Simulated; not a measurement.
# Fermi surface of TaCo$_{3}$ in space group Pm-3m

The calculation's input:

```yaml
crystal:
  lattice:
    - [3.67, 0.0, 0.0]
    - [0.0, 3.67, 0.0]
    - [0.0, 0.0, 3.67]
  atoms:
    - { symbol: Ta, position: [0.0, 0.0, 0.0] }
    - { symbol: Co, position: [0.0, 0.5, 0.5], spin: 3.0 }
    - { symbol: Co, position: [0.5, 0.0, 0.5], spin: 3.0 }
    - { symbol: Co, position: [0.5, 0.5, 0.0], spin: 3.0 }
basis:
  ecutwfc: 420
kpoints:
  mp_grid: { grid: [12, 12, 12] }
hamiltonian:
  xc: pbe
scf:
  occupations: { method: gaussian, width: 0.05 }
output:
  forces: true
  eigenvalues: true
  eigenstates:
    nscf_kmesh: { grid: [32, 32, 32] }
    top_band: c6
    de_dk: true
    localisation: true
  stress: true
  populations: true
checkpoint:
  write: ck
  compress: false
  write_wavefunctions: false
  write_every: 100000
magnetization:
  spin_polarized: true
```

Launched as:

```sh
dft run input.yaml --threads 1 --pin off --max-ram 3072MiB --backend cpu --events-out ev --progress --plain --runs-dir out
```

Theory: DFT PBE, scalar-relativistic, plane waves, PAW; levels and slopes on a dense k mesh at the converged density. Collinear spin polarisation. k mesh for the levels: 32×32×32. Cell and positions as given, without relaxation (residual pressure −5 GPa).

## 1. The sheets

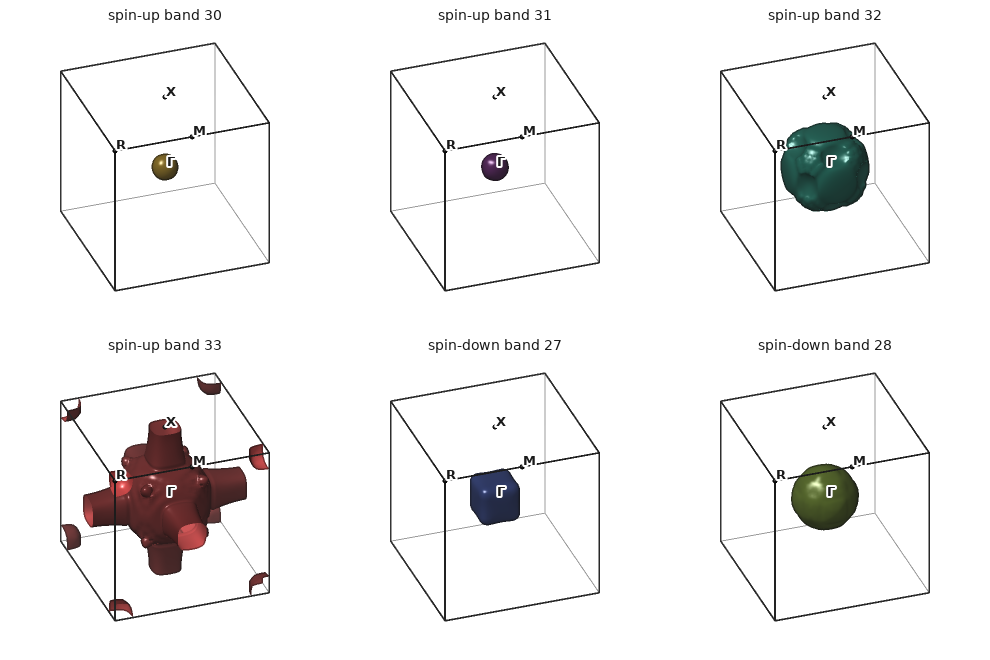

Computed Fermi surface of this crystal. Each panel holds one band. The brighter face of a sheet looks towards empty states. Only the first six of 11 bands are drawn.

Question: Summarise the topology of this Fermi surface.

Answer: Eleven bands cross the Fermi level; this is a three-dimensional metal.

Spin-up band 30: one hole pocket centred at Γ (0.24 % of the zone).
Spin-up band 31: one hole pocket centred at Γ (0.27 % of the zone).
Spin-up band 32: one hole pocket centred at Γ (7.8 % of the zone).
Spin-up band 33: one hole pocket centred at R (0.89 % of the zone) and an open hole network that joins neighbouring zones in all directions (15 % of the zone).
Spin-down band 27: one hole pocket centred at Γ (1.7 % of the zone).
Spin-down band 28: one hole pocket centred at Γ (3.6 % of the zone).
A pocket cut by a face of the zone is counted once with the part on the opposite face.

Question: How large are the density of states and the plasma frequency?

Answer: The density of states at the Fermi level is 4.2 states/eV per primitive cell. The intraband plasma frequency is 4.0 eV in all directions.

## 2. Weight on the atoms

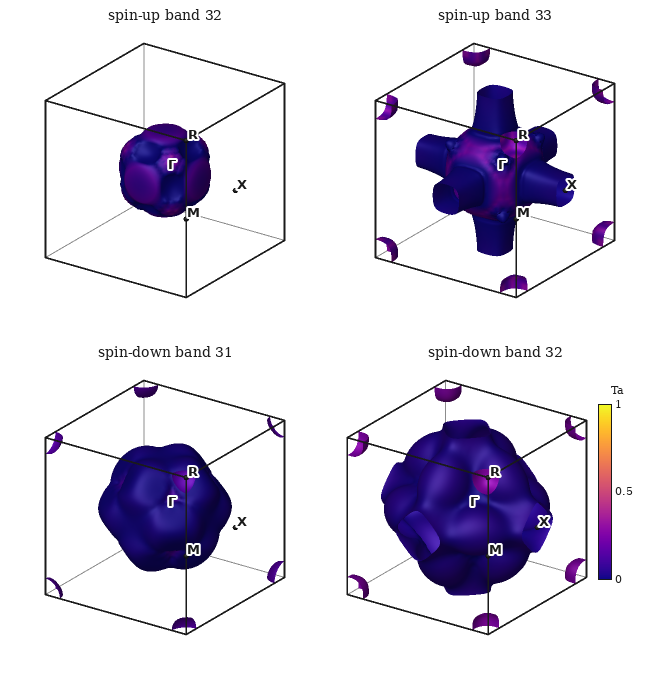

Fermi surface of this crystal (the four sheets of greatest area among eleven bands), coloured by the weight of the states on Ta (Voronoi cells).

Question: How much Ta character do the sheets have, and what else?

Answer: Spin-up band 32: almost wholly on Co; Ta holds 4 %. Spin-up band 33: almost wholly on Co; Ta holds 3 %. Spin-down band 31: almost wholly on Co; Ta holds 2 %. Spin-down band 32: almost wholly on Co; Ta holds 4 %.

## 3. Cuts and bands

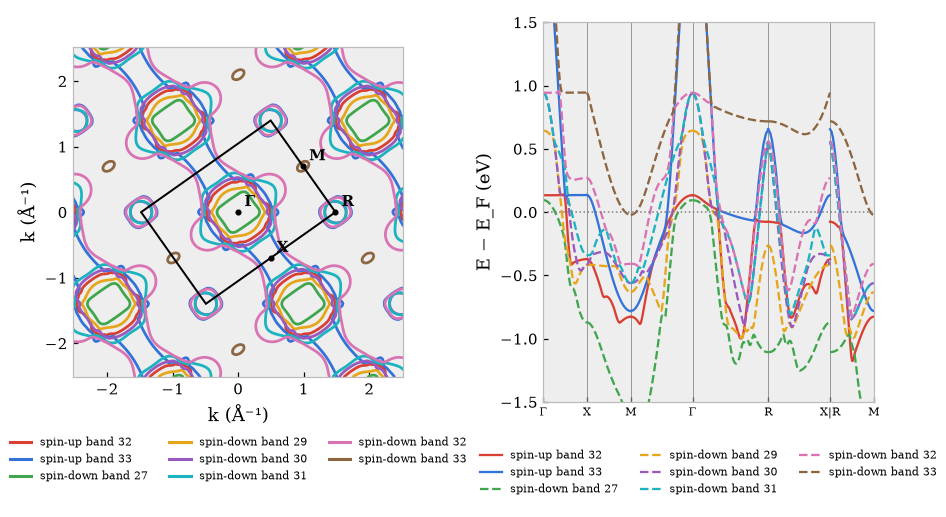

This crystal: cut through the Fermi surface in the plane through Γ, R and M, and the bands that cross the Fermi level. Of the eleven bands that cross, the eight with the highest density of states are drawn and listed.

Question: Give each band's level at the labelled points, in eV from the Fermi level.

Answer:
| band | Γ | R | M | X |
| --- | --- | --- | --- | --- |
| spin-up band 32 | +0.13 | −0.08 | −0.83 | −0.37 |
| spin-up band 33 | above | +0.66 | −0.78 | +0.14 |
| spin-down band 27 | +0.10 | −1.11 | below | −0.87 |
| spin-down band 29 | +0.65 | −0.26 | −0.63 | −0.42 |
| spin-down band 30 | +0.94 | +0.56 | −0.56 | −0.42 |
| spin-down band 31 | +0.94 | +0.56 | −0.56 | −0.34 |
| spin-down band 32 | +0.94 | +0.56 | −0.41 | +0.27 |
| spin-down band 33 | above | +0.72 | −0.02 | +0.94 |

Negative values are filled states; "above" and "below" lie outside the plotted window.

## 4. Quantum oscillations

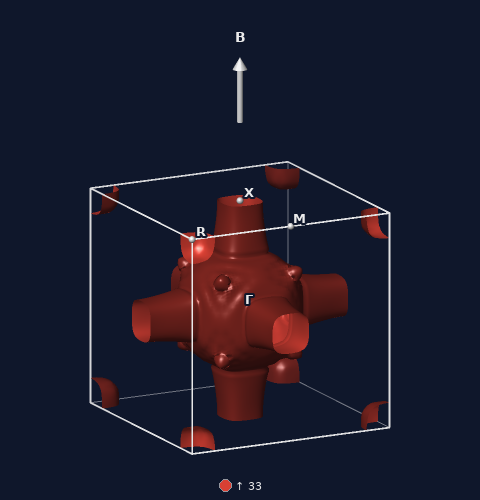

A band of this crystal with a closed pocket at the Fermi level (other bands may have more); the arrow B points along ⟨100⟩. One band is drawn. The brighter face of a sheet looks towards empty states. Conventional cell: a = 3.67 Å, b = 3.67 Å, c = 3.67 Å, α = 90.00°, β = 90.00°, γ = 90.00°.

Question: Estimate the largest cross-section normal to ⟨100⟩, and the quantum-oscillation frequency for a field along ⟨100⟩, of the pocket of spin-up band 33 at R.

Answer: The hole pocket of spin-up band 33 at R: about 0.14 Å⁻², so F = ħA/2πe ≈ 1.4 kT; it holds 0.0089 holes per cell.

## 5. Speeds

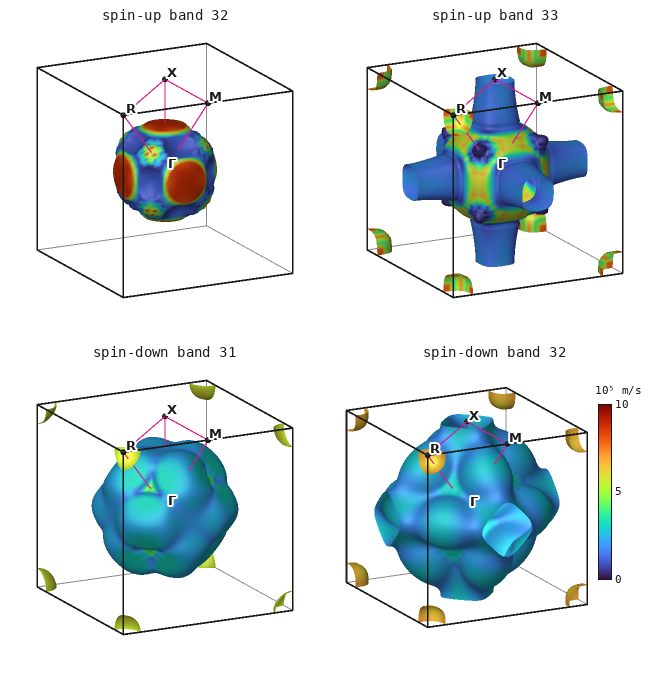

Fermi surface of this crystal (the four sheets of greatest area among eleven bands), coloured by the Fermi speed.

Question: Give the range and mean of the Fermi speed for each band.

Answer: Spin-up band 32: 0.63 to 8.8 × 10⁵ m/s over most of the sheet, 2.4 × 10⁵ m/s on average over states. Spin-up band 33: 0.44 to 7.3 × 10⁵ m/s over most of the sheet, 1.7 × 10⁵ m/s on average over states. Spin-down band 31: 2.1 to 5.7 × 10⁵ m/s over most of the sheet, 2.6 × 10⁵ m/s on average over states. Spin-down band 32: 2.0 to 6.6 × 10⁵ m/s over most of the sheet, 2.5 × 10⁵ m/s on average over states.

The run ends with a net moment of 1.5 μB a cell, the order reached from its starting moments, not necessarily the lowest. Spin-orbit coupling is left out; with Ta it can split, shift or remove sheets. A band edge lies within 0.03 eV of the Fermi level, so pockets and density of states there aren't settled. Necks and pockets thinner than about two mesh steps aren't resolved, so separate pockets may in truth be joined.

Cost: 3.7 min on 1 thread of Arm Neoverse V1, on a shared host, peak memory 1.6 GiB.
